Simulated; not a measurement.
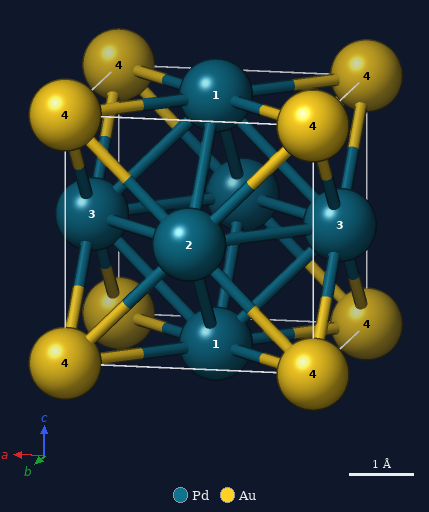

This is the input geometry for a relaxation of solid Pd3Au (set up in Pm-3m) (coarse preliminary run). The picture is a ball-and-stick view of the cell of the calculation, seen from a free direction.

The calculation used DFT PBE, scalar-relativistic, plane waves, PAW.

Input
```yaml
crystal:
  lattice:
    - [3.96767807, 0.0, 0.0]
    - [0.0, 3.96767807, 0.0]
    - [0.0, 0.0, 3.96767807]
  atoms:
    - { symbol: Pd, position: [0.5, 0.5, 0.0] }
    - { symbol: Pd, position: [0.5, 0.0, 0.5] }
    - { symbol: Pd, position: [0.0, 0.5, 0.5] }
    - { symbol: Au, position: [0.0, 0.0, 0.0] }
basis:
  ecutwfc: 420
kpoints:
  mp_grid: { grid: [4, 4, 4] }
hamiltonian:
  xc: pbe
scf:
  occupations: { method: gaussian, width: 0.1 }
  lower_state_search: "off"
output:
  forces: true
  stress: true
  eigenvalues: true
relax:
  adjacent_minimum: "off"
  f_tol: 0.04
  max_steps: 70
  cell: { stress_tol: 0.4 }
```

Run as
```bash
dft run input.yaml --threads 1 --pin off --max-ram 2048MiB --backend cpu --events-out ev --progress --plain --runs-dir out
```

> Where does the relaxation end?

The atoms keep their places relative to the cell (all moves are under 0.005 Å). Cell: a = b = c 3.968 → 4.005 Å (+0.9 %). Volume +2.9 %. Some distances before and after: Pd1–Au4 2.806 → 2.832 Å, Pd1–Pd2 2.806 → 2.832 Å. The space group stays Pm-3m (No. 221). After 1 accepted move (3 points after the start) the energy has fallen by 24.3 meV per cell of the calculation. All forces vanish by symmetry, so only the cell relaxes. The pressure goes from 4.63 to −0.12 GPa. The line search rejected the trial step at point 1 of the run. The SCF was repeated once at an unchanged geometry on a basis and grid sized afresh for the cell, which shifted the energy by 0.7 meV per cell of the calculation at most. Cost: 9.8 s on 1 thread of Intel(R) Xeon(R) Platinum 8259CL CPU @ 2.50GHz (Skylake/Cascade Lake), with other jobs on the host, peak memory 0.38 GiB.

After the run, drawn alike:

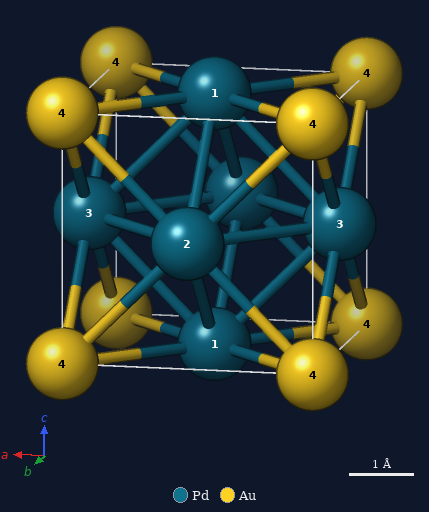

Limits of the set-up: the k-point mesh is coarse for a cell with partly filled bands.
